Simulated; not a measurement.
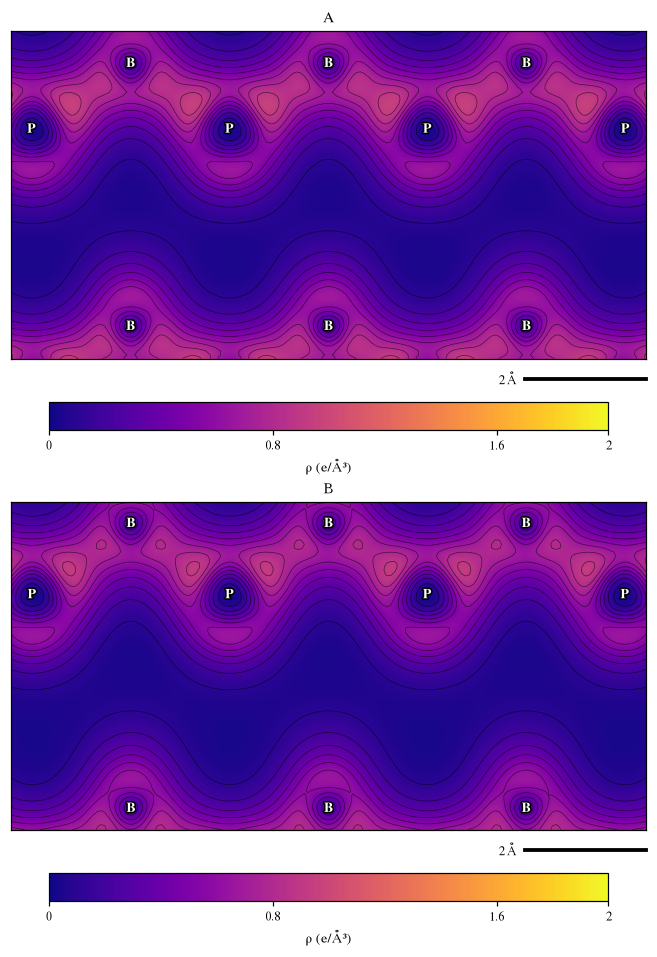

BP. The valence charge density (pseudo) of two cells that differ in size and shape, on the (101̄) plane of each (indices in the axes of the calculation cell), at one length scale and on one colour scale; one has 11.6 and the other 12.6 Å³ an atom.

Computed with DFT PBE, scalar-relativistic, plane waves, PAW.

The density is the valence pseudo-density of a PAW calculation; it isn't the true density close to the nuclei.

The larger cell:

```yaml
crystal:
  lattice:
    - [0.00000, 2.35976, 2.26900]
    - [2.35976, 0.00000, 2.26900]
    - [2.35976, 2.35976, 0.00000]
  atoms:
    - { symbol: B, position: [0.00000, 0.00000, 0.00000] }
    - { symbol: P, position: [0.75000, 0.75000, 0.75000] }
```

The smaller cell: a = 3.279 Å, b = 3.279 Å, c = 3.080 Å, α = 61.98°, β = 61.98°, γ = 56.04°.

Which is the denser cell? Describe the effect of the change.

Answer. Panel A is the smaller cell, by 8 % in volume. From the larger cell to the smaller, the shortest B–P contact goes from 2.02 to 1.97 Å, and the density at its midpoint from 0.83 to 0.89 e/Å³; the pressure goes from −10 to 1.8 GPa; the Kohn–Sham gap goes from 0.79 eV to 0.34 eV.

Time and hardware: of two timed runs behind this (PBE single point; inputs of 2 atoms), the shorter needed 2.8 s of wall time and the longer 2.9 s, on one thread of Arm Neoverse V2. Launch command: `dft run input.yaml --threads 1 --pin off --max-ram 2560MiB --backend cpu --events-out ev --progress --plain --runs-dir out`. The hosts were shared with other jobs. The program was a development build.
